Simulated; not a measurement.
## Geometry relaxation of ZnSe (part 2 of 2)

ZnSe (slab, 8 atoms in the cell); DFT PBE, scalar-relativistic, plane waves, PAW, no spin polarisation; cutoff 420 eV, 7×7×1 k-mesh, Gaussian smearing of 0.05 eV. The structure derives from an entry of the Crystallography Open Database. The input holds or restrains some coordinates. It belongs to a series of runs on one base structure; here: clean surface, atoms relaxed.

Geometry of the input (Å; fractional positions):
```
4.0076  0.0000  0.0000
0.0000  4.0076  0.0000
0.0000  0.0000  26.9183
Se 0.0000  0.5000  0.3158
Zn 0.5000  0.5000  0.3684
Se 0.5000  0.0000  0.4210
Zn 0.0000  0.0000  0.4737
Se 0.0000  0.5000  0.5263
Zn 0.5000  0.5000  0.5790
Se 0.5000  0.0000  0.6316
Zn 0.0000  0.0000  0.6842
```

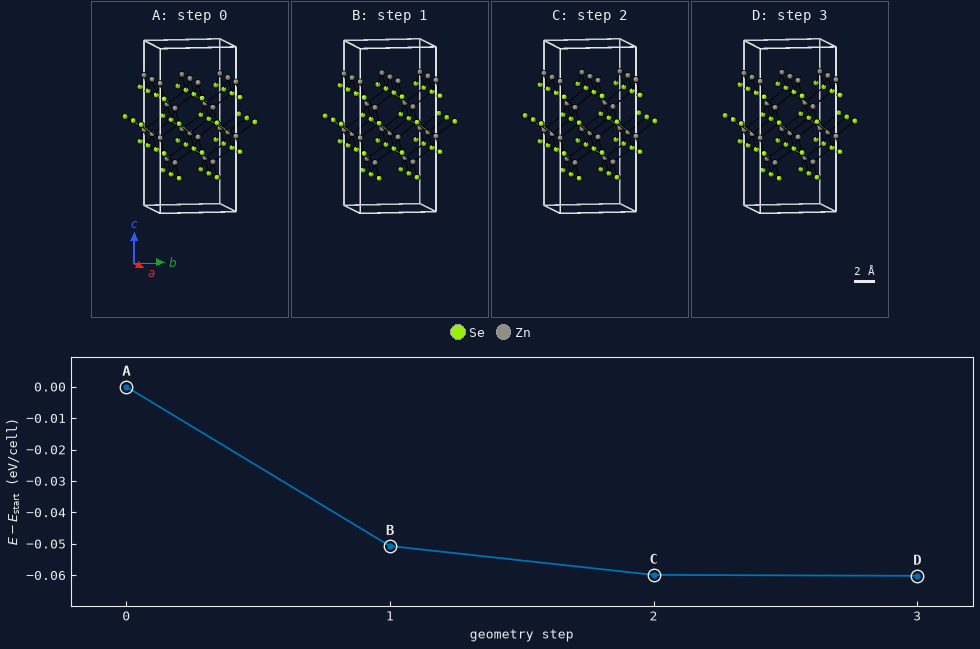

*Frames of the restrained relaxation (ball-and-stick view of the 2 × 2 repeat of the cell, with the vacuum cut short, with bonded neighbours outside it, seen slightly off an axis) above the curves, on which the letters mark them (the first geometry is step 0 here and step 1 in the log).*

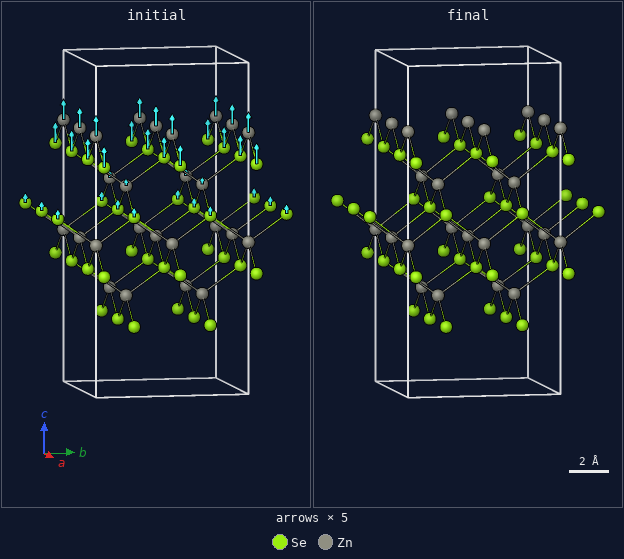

*Before (left) and after (right) the restrained relaxation, at one scale (ball-and-stick view of the 2 × 2 repeat of the cell, with the vacuum cut short, with bonded neighbours outside it, seen slightly off an axis). The teal arrows give the displacements, magnified 5 times.*

The energy falls by 60.2 meV per cell of the calculation in 3 geometry steps. The largest force component left free by the constraints goes from 0.5 to 0.005 eV/Å. The atom that moves furthest is Se7 (0.23 Å). Largest moves by element: Se 0.23 Å, Zn 0.22 Å. The cell stays as it was. Among the contacts that change: Zn6–Se7 2.454 → 2.541 Å, Zn4–Se5 2.454 → 2.520 Å, Se5–Zn6 2.454 → 2.437 Å. Among the angles that change: Zn6–Se7–Zn6 109.5° → 104.1°, Se7–Zn6–Se7 109.5° → 104.1°, Zn4–Se5–Zn4 109.5° → 105.3°. (Atoms are counted from 1 in the order of the input.)

```
SCF converged after 7 iterations
Free energy (F): -35154.938159 eV
Harris-Foulkes:  -35154.938159 eV  (|F-HF|=1.34e-8)
Internal energy: -35154.935087 eV  (E = F + TS)
E sigma→0 (E₀):  -35154.936623 eV
Entropy (-TS):   -0.003072 eV (-0.384 meV/atom)
Fermi energy:    -0.020999 eV
Dipole field:    D = 0.090332 V/Å  (p = 0.215821 e·Å, saw-weighted, corrected)
Work function:   Φ+ = 4.1439 eV   Φ− = 6.5755 eV
Levels:          The Fermi level and band energies are counted from a zero that moves with the ramp; work functions are not
--- Per-component energies (eV) ---
  E_band       = -2330.576979
  E_kinetic    = 993.810525
  E_local      = -120733.989074  (includes V_loc(G=0)·N_el)
  E_nonlocal   = 73.774399
  E_hartree    = 59321.579667
  E_xc         = -961.213445
  E_vxc        = -594.369213  (∫ρ·V_xc dr)
  E_paw        = -14957.451088  (= ΣΔE_a)
  E_vpaw       = -713.220194  (= ΣTr[D̂ρ^β])
  E_aug_tail   = -0.003739  (compensation charges beyond the density's cutoff)
  E_efield     = 0.009748  (sawtooth field / dipole correction)
  E_vefield    = 0.221130  (∫n·V_field dr)
  E_ewald      = 41108.547921
  E_smearing   = -0.003072  (= −TS)
  E_closure    = 0.000000  (closes the sum)
  Σ components = -35154.938159   (vs F -35154.938159, Δ=0.00e0)
--- Forces (eV/Å), atoms counted from 1 ---
  atom   1  Se     0.00000000     0.00000000     0.13747610
  atom   2  Zn     0.00000000     0.00000000    -0.65592740
  atom   3  Se     0.00000000     0.00000000     0.67680239
  atom   4  Zn     0.00000000     0.00000000    -0.15641874
  atom   5  Se     0.00000000     0.00000000     0.00285269
  atom   6  Zn     0.00000000     0.00000000    -0.00214699
  atom   7  Se     0.00000000     0.00000000     0.00238131
  atom   8  Zn     0.00000000     0.00000000    -0.00502427
  max |Σ_I F_I| component: 4.92e-6 eV/Å
--- Band table (eV; the first three rows and the last of 16) ---
  k-point 0: bands = ["-48.1125", "-48.1120", "-48.0931", "-48.0722", "-48.0718", "-47.5809", "-47.5785", "-47.5584", "-47.5580", "-47.5521", "-47.0666", "-47.0659", "-47.0596", "-47.0580", "-47.0562", "-46.6097", "-46.5767", "-46.5372", "-46.4140", "-46.4081", "-13.9611", "-13.3984", "-12.8644", "-11.6178", "-7.5598", "-7.5550", "-7.3854", "-7.3435", "-7.3421", "-7.3004", "-7.2829", "-7.2541", "-7.1776", "-7.0904", "-6.7689", "-6.7639", "-6.7513", "-6.6485", "-6.5154", "-6.1772", "-6.0720", "-6.0689", "-5.9209", "-5.8386", "-5.2238", "-4.0143", "-2.6903", "-2.6786", "-2.5585", "-1.9441", "-1.8144", "-1.2379", "-1.0705", "-1.0500", "-0.0830", "-0.0753", "0.3817", "1.8368", "2.3118", "2.9156", "3.0041", "3.5676", "3.9158", "4.1758", "4.8262", "4.9632", "5.3338", "5.5265"]
  k-point 1: bands = ["-48.1125", "-48.1120", "-48.0931", "-48.0722", "-48.0718", "-47.5809", "-47.5785", "-47.5584", "-47.5580", "-47.5521", "-47.0666", "-47.0659", "-47.0596", "-47.0580", "-47.0561", "-46.6096", "-46.5767", "-46.5372", "-46.4140", "-46.4081", "-13.8994", "-13.3500", "-12.8242", "-11.5958", "-7.5524", "-7.5455", "-7.3899", "-7.3445", "-7.3309", "-7.2982", "-7.2861", "-7.2360", "-7.1618", "-7.0971", "-6.7704", "-6.7669", "-6.7154", "-6.6278", "-6.5238", "-6.1647", "-6.0666", "-6.0394", "-5.9165", "-5.8486", "-5.1697", "-4.1877", "-3.2640", "-2.8033", "-2.5938", "-2.1861", "-1.8784", "-1.7885", "-1.2080", "-0.4089", "-0.2754", "-0.0881", "0.0765", "2.1212", "2.4411", "3.0620", "3.6130", "3.9949", "4.1806", "4.2669", "4.4873", "5.4043", "5.4670", "5.6738"]
  k-point 2: bands = ["-48.1125", "-48.1120", "-48.0931", "-48.0721", "-48.0719", "-47.5809", "-47.5785", "-47.5584", "-47.5580", "-47.5520", "-47.0666", "-47.0658", "-47.0596", "-47.0580", "-47.0560", "-46.6095", "-46.5767", "-46.5372", "-46.4140", "-46.4081", "-13.7500", "-13.2391", "-12.7307", "-11.5479", "-7.5467", "-7.5219", "-7.3905", "-7.3471", "-7.3114", "-7.2942", "-7.2926", "-7.1802", "-7.1211", "-7.1115", "-6.7626", "-6.7543", "-6.6533", "-6.5761", "-6.5422", "-6.1160", "-6.0614", "-5.9665", "-5.9107", "-5.8706", "-5.1771", "-4.6989", "-4.0505", "-3.5651", "-2.7180", "-2.3472", "-1.9962", "-1.7362", "-1.1400", "-0.6449", "-0.4182", "-0.1342", "0.0023", "1.8494", "2.8424", "3.0666", "3.3672", "3.8933", "4.7024", "5.1495", "5.3912", "5.7753", "5.7897", "6.1411"]
  k-point 15: bands = ["-48.1125", "-48.1119", "-48.0931", "-48.0719", "-48.0718", "-47.5810", "-47.5783", "-47.5585", "-47.5581", "-47.5518", "-47.0666", "-47.0655", "-47.0597", "-47.0581", "-47.0559", "-46.6094", "-46.5768", "-46.5372", "-46.4141", "-46.4079", "-13.3454", "-12.8751", "-12.3897", "-11.2328", "-7.4714", "-7.4282", "-7.3618", "-7.3290", "-7.2751", "-7.2410", "-7.2304", "-7.1444", "-7.0864", "-6.9851", "-6.7071", "-6.6610", "-6.6001", "-6.5218", "-6.4876", "-6.0273", "-6.0022", "-5.9314", "-5.8206", "-5.7597", "-5.4353", "-5.0538", "-4.8878", "-4.4011", "-3.5846", "-3.3819", "-3.0005", "-2.8051", "-2.4665", "-2.0114", "-0.9577", "-0.8363", "0.4728", "1.2987", "2.8451", "3.0616", "3.6390", "3.7073", "4.7718", "4.9317", "5.3308", "5.6646", "6.3509", "6.6833"]
--- Relaxed structure (4 steps of the walk, 4 accepted, 0 SCFs on fresh bases) ---
  F+E_penalty+E_count = -35154.93815871 eV   max|allowed force component| = 5.024e-3 eV/Å
  atoms:
    - { symbol: Se, position: [0.0, 0.5, 0.3157703132] }
    - { symbol: Zn, position: [0.5, 0.5, 0.3684073696] }
    - { symbol: Se, position: [0.5, 0.0, 0.4210444155] }
    - { symbol: Zn, position: [0.0, 0.0, 0.47368147180000003] }
    - { symbol: Se, position: [0.0, 0.5, 0.5304732941528498] }
    - { symbol: Zn, position: [0.5, 0.5, 0.5820133034989771] }
    - { symbol: Se, position: [0.5, 0.0, 0.6400769792502439] }
    - { symbol: Zn, position: [0.0, 0.0, 0.6925008924513842] }
```

## Trajectory as extended XYZ (Å, eV, eV/Å), 4 frames, from step=1 to step=4
```
8
Lattice="4.0076 0.0000 0.0000 0.0000 4.0076 0.0000 0.0000 0.0000 26.9183" Properties=species:S:1:pos:R:3:forces:R:3 step=1 energy=-35154.87796
Se    0.0000    2.0038    8.5000    0.0000   0.0000   0.1122
Zn    2.0038    2.0038    9.9169    0.0000   0.0000  -0.6011
Se    2.0038    0.0000   11.3338    0.0000   0.0000   0.5219
Zn    0.0000    0.0000   12.7507    0.0000   0.0000  -0.4605
Se    0.0000    2.0038   14.1676    0.0000   0.0000   0.3837
Zn    2.0038    2.0038   15.5845    0.0000   0.0000  -0.4979
Se    2.0038    0.0000   17.0014    0.0000   0.0000   0.4184
Zn    0.0000    0.0000   18.4183    0.0000   0.0000   0.1226
8
Lattice="4.0076 0.0000 0.0000 0.0000 4.0076 0.0000 0.0000 0.0000 26.9183" Properties=species:S:1:pos:R:3:forces:R:3 step=2 energy=-35154.92866
Se    0.0000    2.0038    8.5000    0.0000   0.0000   0.1195
Zn    2.0038    2.0038    9.9169    0.0000   0.0000  -0.6197
Se    2.0038    0.0000   11.3338    0.0000   0.0000   0.5986
Zn    0.0000    0.0000   12.7507    0.0000   0.0000  -0.2449
Se    0.0000    2.0038   14.2338    0.0000   0.0000   0.2175
Zn    2.0038    2.0038   15.6513    0.0000   0.0000  -0.2376
Se    2.0038    0.0000   17.1566    0.0000   0.0000   0.1965
Zn    0.0000    0.0000   18.5918    0.0000   0.0000  -0.0298
8
Lattice="4.0076 0.0000 0.0000 0.0000 4.0076 0.0000 0.0000 0.0000 26.9183" Properties=species:S:1:pos:R:3:forces:R:3 step=3 energy=-35154.93786
Se    0.0000    2.0038    8.5000    0.0000   0.0000   0.1346
Zn    2.0038    2.0038    9.9169    0.0000   0.0000  -0.6501
Se    2.0038    0.0000   11.3338    0.0000   0.0000   0.6679
Zn    0.0000    0.0000   12.7507    0.0000   0.0000  -0.1519
Se    0.0000    2.0038   14.2774    0.0000   0.0000   0.0118
Zn    2.0038    2.0038   15.6682    0.0000   0.0000  -0.0239
Se    2.0038    0.0000   17.2242    0.0000   0.0000   0.0508
Zn    0.0000    0.0000   18.6461    0.0000   0.0000  -0.0390
8
Lattice="4.0076 0.0000 0.0000 0.0000 4.0076 0.0000 0.0000 0.0000 26.9183" Properties=species:S:1:pos:R:3:forces:R:3 step=4 energy=-35154.93816
Se    0.0000    2.0038    8.5000    0.0000   0.0000   0.1375
Zn    2.0038    2.0038    9.9169    0.0000   0.0000  -0.6559
Se    2.0038    0.0000   11.3338    0.0000   0.0000   0.6768
Zn    0.0000    0.0000   12.7507    0.0000   0.0000  -0.1564
Se    0.0000    2.0038   14.2794    0.0000   0.0000   0.0029
Zn    2.0038    2.0038   15.6668    0.0000   0.0000  -0.0021
Se    2.0038    0.0000   17.2298    0.0000   0.0000   0.0024
Zn    0.0000    0.0000   18.6409    0.0000   0.0000  -0.0050
```

## Summary

| quantity | value |
| --- | --- |
| outcome | converged under the restraints of the input |
| electrons treated | 112 |
| free energy | −35154.9382 eV |
| vacuum level above the Fermi level, top face | 4.14 eV |
| vacuum level above the Fermi level, bottom face | 6.58 eV |
| Fermi energy | −0.021 eV |
| gap on the k-point mesh | 0.08 eV by band count, under the smearing |
| final volume | 432.33 Å³ |
| vacuum level above the Fermi level (upper face) | 4.14 eV |
| largest force (length of the vector) at the end, held atoms and coordinates included | 0.677 eV/Å |
| hardware | 2 threads of Intel Xeon (Granite Rapids), 32 GiB of memory available, shared host |
| wall time | 64 s (CPU time 2.1 min) |
| peak memory | 0.9 GiB |
